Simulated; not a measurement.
InGaAs2, space group P-4m2 (No. 115), a = 4.225 Å, b = 4.225 Å, c = 5.962 Å, α = 90.00°, β = 90.00°, γ = 90.00°

| site | Wyckoff | x | y | z |
| --- | --- | --- | --- | --- |
| In | 1d | 0.0000 | 0.0000 | 0.5000 |
| Ga | 1b | 0.5000 | 0.5000 | 0.0000 |
| As | 2g | 0.5000 | 0.0000 | 0.7685 |

The structure is the input geometry of an electronic-structure calculation and need not be at equilibrium.

Question: Describe the coordination of In.

Answer: InAs4: a slightly distorted tetrahedron (coordination number 4, S = 0.11; next best see-saw, S = 9.2). Bonds: 4 × In–As 2.65 Å. The next neighbour, not counted, lies at 4.22 Å.

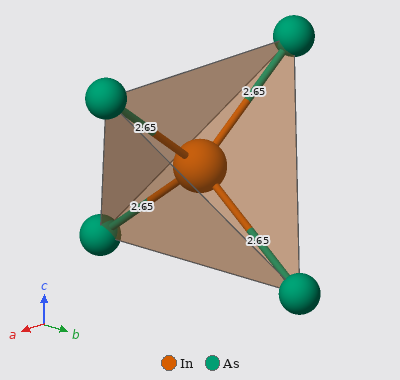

The polyhedron about In. The shape measure S (0 to 100) is the computed least-squares distance from an ideal polyhedron; S = 0 means ideal.

Timing: the PBE single point behind this (16 atoms in its input) took 2.9 s on 4 threads of AMD EPYC 9R45 (Zen 5). The host was shared, and the program was a development build.
